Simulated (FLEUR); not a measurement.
## Energy of Mo along an even scaling of the cell

System: Mo (Im-3m, 1 atom in the cell).
Method: Kohn-Sham DFT of a periodic cell, PBEsol, all-electron, no spin polarisation (FLEUR MaX-R8.1 (later development tree)).

The 7 runs differ only in the geometry, by an even scaling of the cell at fixed fractional positions. The structure derives from a Materials Project entry.

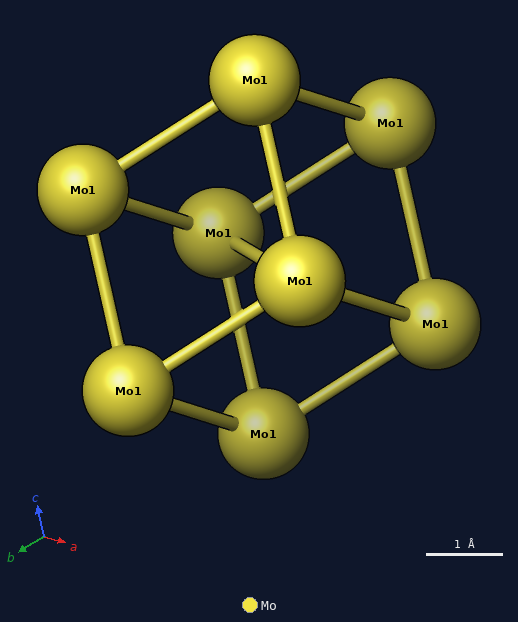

Figure 1. The structure of run 4 (ball-and-stick view of the cell of the calculation, seen at an oblique angle; atoms are numbered from 1 in the order of the input). An atom can appear more than once, as a periodic image.

### Input of run 4
```
<?xml version="1.0" encoding="UTF-8" standalone="no"?>
<fleurInput fleurInputVersion="0.39">
   <comment>
      Mo                                                                                                  
   </comment>
   <calculationSetup>
      <cutoffs Kmax="4.17" Gmax="12.9" GmaxXC="12.9" numbands="0"/>
      <scfLoop itmax="60" minDistance="0.00001" maxIterBroyd="15" imix="Anderson" alpha="0.05" precondParam="0.0" spinf="2.0" sdNocoIR="T"/>
      <coreElectrons ctail="T" frcor="F" kcrel="0" coretail_lmax="0"/>
      <xcFunctional name="PBEs" relativisticCorrections="F"/>
      <magnetism jspins="1"/>
      <soc l_soc="F" theta="0.0" phi="0.0" spav="F"/>
      <expertModes spex="0" secvar="F"/>
      <geometryOptimization l_f="T" forcealpha="1.0" forcemix="BFGS" epsdisp="0.0005" epsforce="0.0002"/>
      <ldaU l_linMix="F" mixParam="0.05" spinf="1.0"/>
   </calculationSetup>
   <cell>
      <bzIntegration valenceElectrons="14.0" mode="hist" fermiSmearingEnergy="0.00183747">
         <kPointListSelection listName="default-1"/>
         <!-- k-points included here -->
         <xi:include xmlns:xi="http://www.w3.org/2001/XInclude" href="kpts.xml"> </xi:include>
      </bzIntegration>
      <!-- symmetry operations included here -->
      <xi:include xmlns:xi="http://www.w3.org/2001/XInclude" href="sym.xml"> </xi:include>
      <bulkLattice scale="1.0">
         <bravaisMatrix>
            <row-1>   -2.9929651905752968     2.9929651905752968     2.9929651905752968</row-1>
            <row-2>    2.9929651905752968    -2.9929651905752968     2.9929651905752968</row-2>
            <row-3>    2.9929651905752968     2.9929651905752968    -2.9929651905752968</row-3>
         </bravaisMatrix>
      </bulkLattice>
   </cell>
   <atomSpecies>
      <species name="Molybdenum (Mo)" element="Mo" atomicNumber="42">
         <mtSphere radius="2.35" gridPoints="793" logIncrement="0.016"/>
         <atomicCutoffs lmax="10" lnonsphr="10"/>
         <electronConfig flipSpins="F">
            <coreConfig>(1s1/2) (2s1/2) (2p1/2) (2p3/2) (3s1/2) (3p1/2) (3p3/2) (3d3/2) (3d5/2)</coreConfig>
            <valenceConfig>(4s1/2) (4p1/2) (4p3/2) (5s1/2) (4d3/2) (4d5/2)</valenceConfig>
            <stateOccupation state="(5s1/2)" spinUp="0.500000" spinDown="0.500000"/>
            <stateOccupation state="(4d3/2)" spinUp="1.000000" spinDown="1.000000"/>
            <stateOccupation state="(4d5/2)" spinUp="1.500000" spinDown="1.500000"/>
         </electronConfig>
         <energyParameters s="5" p="5" d="4" f="4"/>
         <lo type="SCLO" l="0" n="4" eDeriv="0"/>
         <lo type="SCLO" l="1" n="4" eDeriv="0"/>
         <lo type="SCLO" l="1" n="4" eDeriv="1"/>
         <lo type="SCLO" l="2" n="4" eDeriv="2"/>
         <lo type="SCLO" l="3" n="4" eDeriv="2"/>
      </species>
   </atomSpecies>
   <atomGroups>
      <atomGroup species="Molybdenum (Mo)">
         <relPos label="                   1">.0000000000 .0000000000 .0000000000</relPos>
         <force calculate="T" relaxXYZ="TTT"/>
      </atomGroup>
   </atomGroups>
   <output dos="F" band="F" slice="F">
      <checks vchk="F" cdinf="F"/>
      <bandDOS minEnergy="-.5*Htr" maxEnergy="0.5*Htr" sigma="0.015" storeEVData="T"/>
      <vacuumDOS vacdos="F" integ="F" star="F" nstars="0" locx1="0.0" locy1="0.0" locx2="0.0" locy2="0.0" nstm="0" tworkf="0.0"/>
      <unfoldingBand unfoldBand="F" supercellX="1" supercellY="1" supercellZ="1"/>
      <plotting iplot="0" polar="F">
         <plot TwoD="T" vec1="  1.0  0.0  0.0" vec2="  0.0  1.0  0.0" vec3="  0.0  0.0  1.0" zero="  0.0  0.0  0.0" file="plot"/>
      </plotting>
      <chargeDensitySlicing numkpt="0" minEigenval="0.0" maxEigenval="0.0" nnne="0" pallst="F"/>
      <specialOutput eonly="F"/>
      <moessbauerParams electricFieldGradient="T" isomerShift="T" coreHyperfine="T" valenceHyperfine="T"/>
      <magneticCircularDichroism mcd="F" energyLo="-10.0" energyUp="0.0"/>
   </output>
  <!-- We include the file relax.xml here to enable relaxations (see documentation) -->
  <xi:include xmlns:xi="http://www.w3.org/2001/XInclude" href="relax.xml"> <xi:fallback/> </xi:include>
</fleurInput>
```

Command:
```bash
inpgen -f crystal.txt -profile fastHighL; fleur_MPI
```

Lattice vectors (Å) and fractional positions of run 4:
```
  -1.583809    1.583809    1.583809
   1.583809   -1.583809    1.583809
   1.583809    1.583809   -1.583809
Mo  0.000000  0.000000  0.000000
```

Run 2 has the same physical settings and fractional positions; its lattice vectors (Å) are:
```
  -1.562404    1.562404    1.562404
   1.562404   -1.562404    1.562404
   1.562404    1.562404   -1.562404
```

### Results, with one run withheld

```tsv
run	volume per atom (Å³)	free energy per atom, from the lowest run given (meV)
1	14.938	5.12
2	15.256	?
3	15.574	0.00
4	15.892	14.04
5	16.209	37.69
6	16.527	69.93
7	16.845	109.87
```

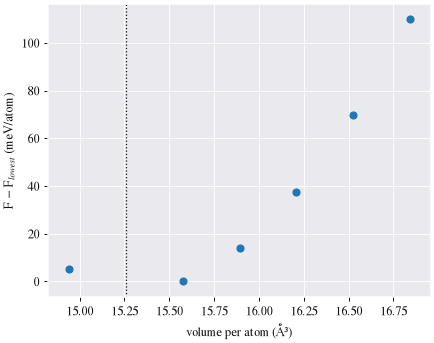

Figure 2. Free energy per atom of the runs given; the dotted line marks run 2.

Estimate the energy of run 2 from the others.

A cubic polynomial in V^(−2/3) (the Birch–Murnaghan form), fitted to the 6 runs given, misses them by at most 0.04 meV per atom. With x = V^(−2/3) − 0.15764 Å⁻², it reads F = 19.525 − 10324 x + 1.1446e+06 x² + 1.1091e+06 x³ (meV per atom). At run 2 it gives −3.42 meV per atom, and the run itself gives −3.42. The fit has its minimum at 15.319 Å³ per atom, where V d²F/dV² gives 283 GPa: the bulk modulus at this level, since symmetry fixes the shape and the positions.

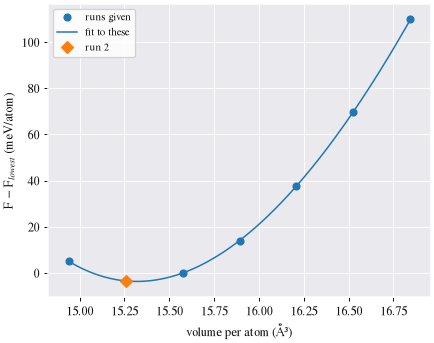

Figure 3. The fit and the withheld run.

### Output (run 2)
```
Welcome to FLEUR        (www.flapw.de)
      MaX-Release 8.1          (www.max-centre.eu)

 ========== k-point set info ==========
 Selected k-point list: default-1
 k-point list type: mesh
 12 x 12 x 12
 Number of k points: 72

 ------------Calculation Setup---------------------------
 Number of MPI-tasks      :            1
 Number of PE/node        :            1
 Number of OMP-threads    :            1
 Most efficient MPI parallelization for:
           1           2           3           4           6           8           9          12          18          24          36          72
 Additional eigenvalue parallelization possible
 Number of basis functions:          175
 Approximate size of matrices (H+S) per k-point:         0.000 GB
 --------------------------------------------------------

 Iteration:     1   Distance:      17.08958858 me/bohr^3

 Iteration:     2   Distance:      15.63562711 me/bohr^3

 Iteration:     3   Distance:       6.10212229 me/bohr^3

 Iteration:     4   Distance:       2.73972193 me/bohr^3

 Iteration:     5   Distance:       1.42793326 me/bohr^3

 Iteration:     6   Distance:       0.66365270 me/bohr^3

 Iteration:     7   Distance:       0.15785902 me/bohr^3

 Iteration:     8   Distance:       0.00698152 me/bohr^3

 Iteration:     9   Distance:       0.00725238 me/bohr^3

 Iteration:    10   Distance:       0.00103801 me/bohr^3

 Iteration:    11   Distance:       0.00135456 me/bohr^3

 Iteration:    12   Distance:       0.00002159 me/bohr^3

 Iteration:    13   Distance:       0.00001628 me/bohr^3

 Iteration:    14   Distance:       0.00000054 me/bohr^3

 ********************************************************************
 Run finished successfully
 Stop message:
   all done
 ********************************************************************
```

Wall-clock times: PBEsol equation of state (6 runs), 13 to 15 s each; PBEsol single point, 26 s. They ran on one thread of Arm Neoverse V2. Each time covers all that its run computed. The hosts were shared, so the times are rough.
